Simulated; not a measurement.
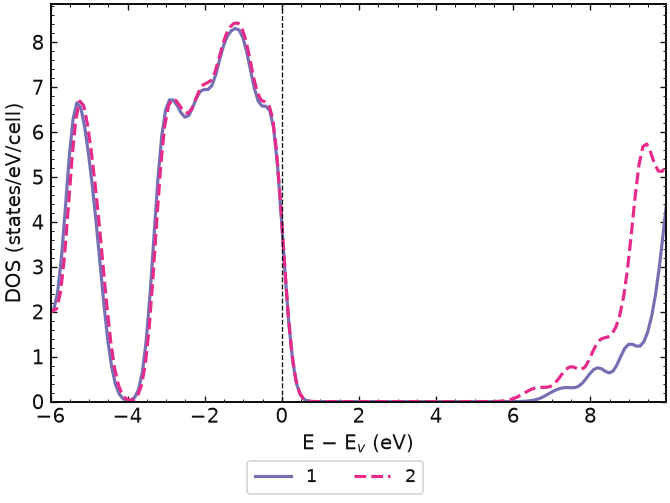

Total densities of states of SiO₂, space group P3_221 (No. 154), 9 atoms in the cell (a = 4.917 Å, c = 5.432 Å (hexagonal axes)), by two methods on the same cell. The DOS curves are built from the levels of the k mesh with Gaussians 0.55 eV wide, which also blur the band edges; ripples of that width can come from the mesh. Each is counted from its own valence-band top.

**Which curve is which? The methods: r2SCAN, PBE.**

1 is r2SCAN; 2 is PBE. r2SCAN gives a gap of 6.60 eV and PBE gives a gap of 5.95 eV.

Settings. r2SCAN: built-in PAW, no spin polarisation, no spin-orbit coupling, 6×6×5 k mesh, 500 eV cutoff, Fermi-Dirac smearing of 0.05 eV. PBE: built-in PAW, no spin polarisation, no spin-orbit coupling, 6×6×5 k mesh, 420 eV cutoff, Fermi-Dirac smearing of 0.05 eV.

Gaps are the smallest over all k points computed. The cell is at 6 GPa in PBE and 0 GPa in r2SCAN. LDA, GGA and most meta-GGA functionals understate gaps. r2SCAN: the PAW data sets were made with another functional.

Wall-clock times with 9 atoms in the input: r2SCAN band structure, 34 s on 4 threads of Arm Neoverse V1; PBE band structure, 35 s on 4 threads of AMD EPYC (Zen 3). This isn't a like-for-like benchmark. The hosts were shared, so the times are rough. The program was a development build.
